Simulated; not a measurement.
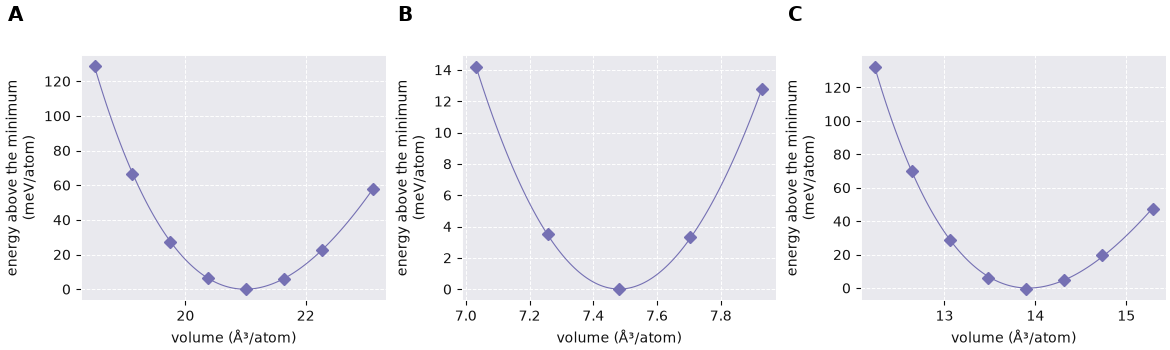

Each panel shows the energy above the minimum against volume for one of these solids: B₂O₃, Cmc2_1 (No. 36); Nb₂O₅, C2/m (No. 12); PbAu₂, Fd-3m (No. 227).

Method: third-order Birch-Murnaghan fit to density functional energies at scaled volumes of the given relaxed cell, shape and atoms relaxed at each volume (as far as symmetry leaves them free); energies count from the fitted minimum; plane waves with PAW datasets, Γ-centred k mesh. Level: PBEsol, no spin polarisation.

Which panel belongs to which solid?

Answer. A is PbAu₂ (energy above the minimum from 0.0 meV/atom to 128.5 meV/atom, V0 20.99 Å³/atom, B0 106 GPa); B is B₂O₃ (energy above the minimum from 0.0 meV/atom to 14.2 meV/atom, V0 7.481 Å³/atom, B0 161 GPa); C is Nb₂O₅ (energy above the minimum from −0.7 meV/atom to 132.1 meV/atom, V0 13.92 Å³/atom, B0 147 GPa).

For B₂O₃, limits of the calculation: pressure derivative unusual.

For Nb₂O₅, limits of the calculation: poor fit.

For PbAu₂, limits of the calculation: a crossing between the sampled k points may be missed; narrow smearing for a metal.

Run times: 21 of the runs behind this (inputs of 6 to 10 atoms) needed 1.6 s to 2.4 min of wall time each (median 35 s), on 1 to 2 threads of various AMD EPYC, Arm Neoverse and Intel Xeon processors. The hosts were shared, so the times are rough. The program was a development build.
